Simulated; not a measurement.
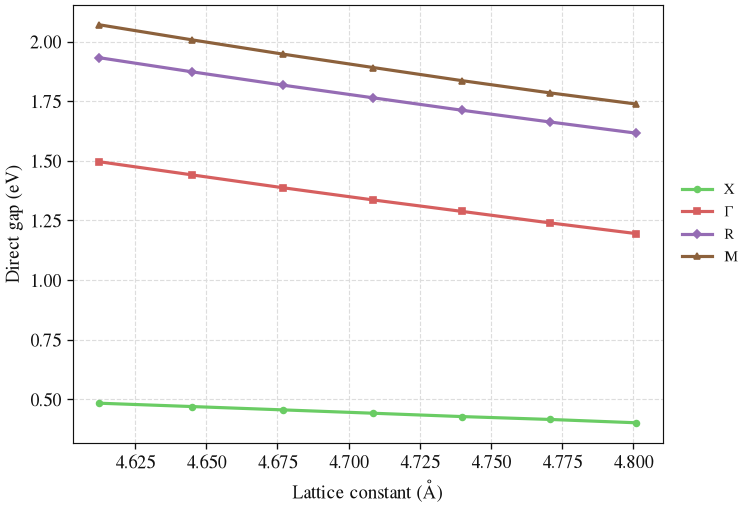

Direct gap at each named k point.

System: RuSi, space group P2_13, 8 atoms in the cell. The cell is scaled at fixed shape and fractional positions. Level of theory: PBEsol, built-in PAW, no spin polarisation, no spin-orbit coupling, 6×6×6 k mesh, 420 eV cutoff, Fermi-Dirac smearing of 0.05 eV.

### How does each gap move from a = 4.612 Å to a = 4.801 Å?

X falls by 0.08 eV, Γ falls by 0.30 eV, R falls by 0.31 eV and M falls by 0.33 eV.

### What are the deformation potentials dE/d ln V?

Straight lines against ln V have slopes of −0.7 eV at X, −2.5 eV at Γ, −2.6 eV at R and −2.8 eV at M.

The values:
```csv
cell,X (eV),Γ (eV),R (eV),M (eV)
a = 4.612 Å,0.48,1.50,1.93,2.07
a = 4.645 Å,0.47,1.44,1.87,2.01
a = 4.677 Å,0.46,1.39,1.82,1.95
a = 4.709 Å,0.44,1.34,1.76,1.89
a = 4.740 Å,0.43,1.29,1.71,1.84
a = 4.771 Å,0.42,1.24,1.66,1.79
a = 4.801 Å,0.40,1.20,1.62,1.74
```

The smallest gap over all k points computed is 0.28, 0.28, 0.27, 0.27, 0.26, 0.26 and 0.25 eV in turn; it lies up to 0.20 eV under the lowest value plotted. The PAW data sets were made with another functional. LDA, GGA and most meta-GGA functionals understate gaps. The cell comes from a database of computed structures, and whether it is the stable form of this composition wasn't checked. The lowest empty level at Γ is threefold here, not the s-like one.

Time and hardware: 7 timed runs behind this (PBEsol single point; inputs of 8 atoms) took 1.3 to 2.1 s of wall time each (median 1.5 s), on 4 threads of Intel Xeon 6975P-C (Granite Rapids). Launch command: `dft run input.yaml --threads 4 --pin off --max-ram 11264MiB --backend cpu --events-out ev --progress --plain --runs-dir out`. The hosts were shared, and the program was a development build.
